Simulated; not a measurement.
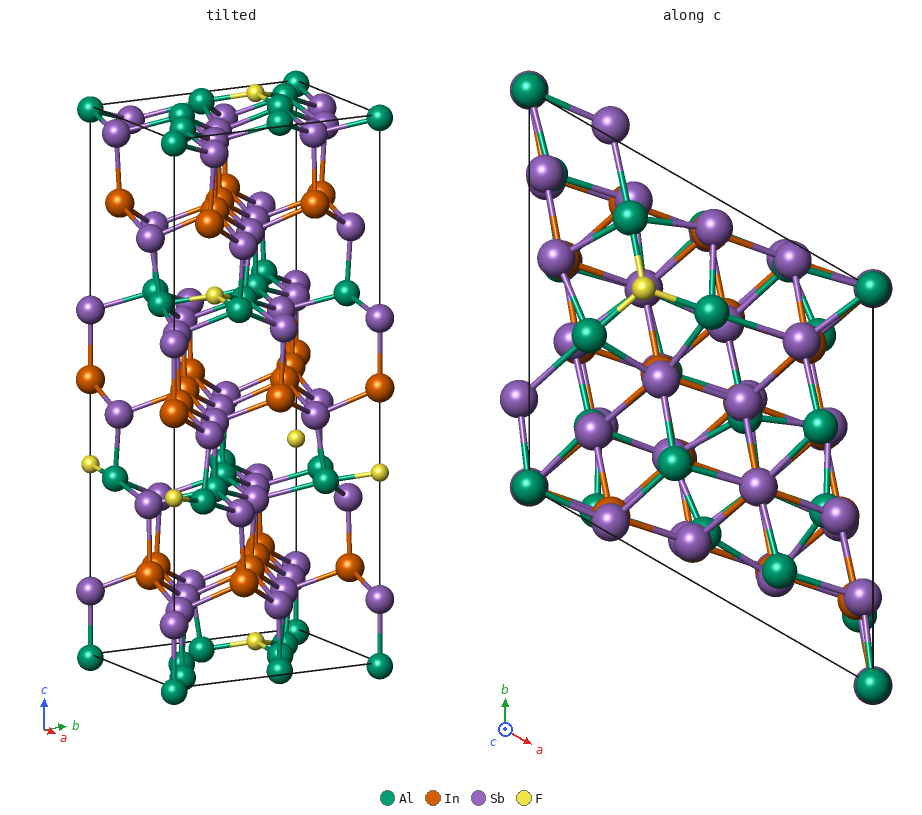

View slightly off an axis and along the c axis, drawn as a ball-and-stick model. Thin lines show the conventional unit cell, with boundary atoms drawn in all their periodic places. Cell: a = 12.018 Å, b = 12.018 Å, c = 22.279 Å, α = 90.00°, β = 90.00°, γ = 120.00°.

- The solid is Al₇In₇Sb₁₄F.
- The structure has R3 (No. 146) symmetry and a rhombohedral (trigonal R) lattice.
- The cell comprises 3 formula units: 21 Al, 21 In, 42 Sb, 3 F.
- Each In atom has four Sb in a distorted tetrahedral arrangement at about 2.8 Å around it. Each F has three Al in a trigonal planar arrangement at about 2.2 Å. Al takes three kinds of site: 9b with four Sb in a tetrahedral arrangement at about 2.7 Å; 9b with four Sb and one F in a distorted trigonal bipyramidal arrangement (about 2.7 to 3.0 Å to Sb, 2.2 Å to F); 3a with four Sb in a distorted tetrahedral arrangement at about 2.7 to 2.8 Å.
- Within bonding distance, the neighbour counts come to Sb 4.
- The bonds build a three-dimensional framework.

The cell started as a structure listed in the Materials Project, repeated into a supercell with a point defect put in. The atoms were relaxed in a fixed cell with DFT PBE, scalar-relativistic, plane waves, PAW.

The PBE relaxation behind this (29 atoms in its input) needed 13 min of wall time on 4 threads of Arm Neoverse V2, with a peak memory of 3.5 GiB. The command was `dft run input.yaml --threads 4 --pin off --max-ram 10240MiB --backend cpu --events-out ev --progress --plain --runs-dir out`. The host was shared, so the time is rough. The program was a development build.
